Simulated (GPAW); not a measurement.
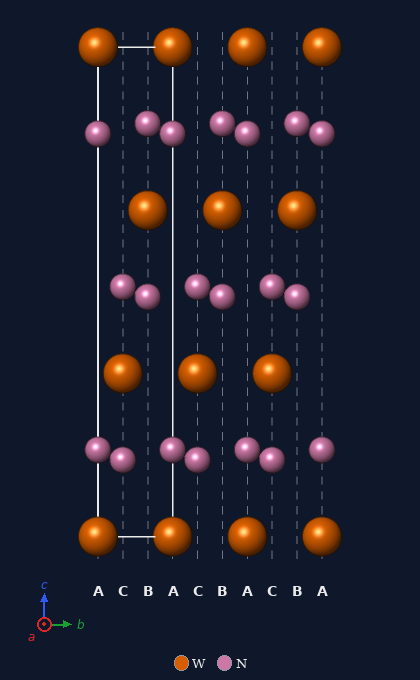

Projection along an edge of the hexagonal mesh, stacking direction c upwards. The dashed lines mark the three columns A (0, 0), B (1/3, 2/3) and C (2/3, 1/3). The sequence starts with the first layer at or above the cell's origin.

WN2: an entry of the Crystallography Open Database, as set up for an electronic-structure calculation.

List the layers of one repeat.

W(A) – N(C) – N(A) – W(C) – N(B) – N(C) – W(B) – N(A) – N(B) (nine layers in 16.40 Å).

Timing: the PBE single point behind this (3 atoms in its input) took 6.4 min (wall time) on one thread of Arm Neoverse V2. The host was shared with other jobs, which can slow a run.
